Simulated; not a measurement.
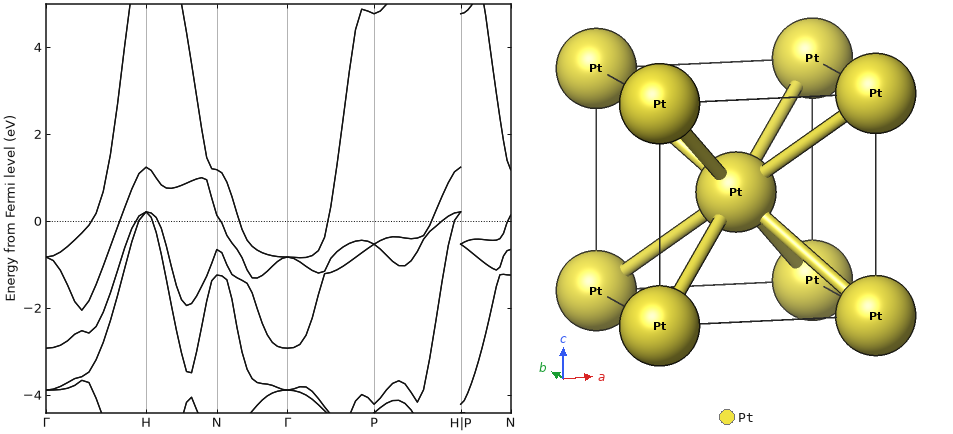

Band structure, beside the structure. Energies are counted from the Fermi level.

This input was run:

```yaml
crystal:
  lattice:
    - [-1.58422, 1.58422, 1.58422]
    - [1.58422, -1.58422, 1.58422]
    - [1.58422, 1.58422, -1.58422]
  atoms:
    - { symbol: Pt, position: [0.0, 0.0, 0.0] }
hamiltonian:
  xc: pbe
  pseudopotentials: { kind: paw_fr }
magnetization:
  noncollinear: true
  spin_orbit: true
kpoints:
  mp_grid: { grid: [9, 9, 9] }
  band_path:
    path:
      - [[0.0, 0.0, 0.0], [0.5, -0.5, 0.5], [0.0, 0.0, 0.5], [0.0, 0.0, 0.0], [0.25, 0.25, 0.25], [0.5, -0.5, 0.5]]
      - [[0.25, 0.25, 0.25], [0.0, 0.0, 0.5]]
    npoints: 14
scf:
  occupations: { method: fermi_dirac, width: 0.05 }
  n_extra_bands: 6
output:
  forces: true
  stress: true
  eigenvalues: true
  fatbands: false
```

System: bcc Pt, space group Im-3m, 1 atom in the primitive cell.

Method: PBE, built-in PAW, spin-orbit coupling, no magnetisation, 9×9×9 k mesh, 420 eV cutoff, Fermi-Dirac smearing of 0.05 eV.

**Is there a gap at the Fermi level?**

A metal: 8 spinor bands cross the Fermi level along this path (the two partners of a degenerate pair count as two).

**Which levels at N lie nearest to the Fermi level?**

At N the nearest levels lie 0.66 eV below and 0.13 eV above the Fermi level.

The k mesh is thin for a metal, so its Fermi level is uncertain. This isn't the form of Pt at room conditions, which is fcc.

Timing: the PBE band structure with spin-orbit coupling behind this took 2.7 s (wall time) on 2 threads of Arm Neoverse V1, with a peak memory of 0.31 GiB. Command: `dft run input.yaml --threads 2 --pin off --max-ram 5632MiB --backend cpu --events-out ev --progress --plain --runs-dir out`. The host was shared with other jobs. The program was a development build.
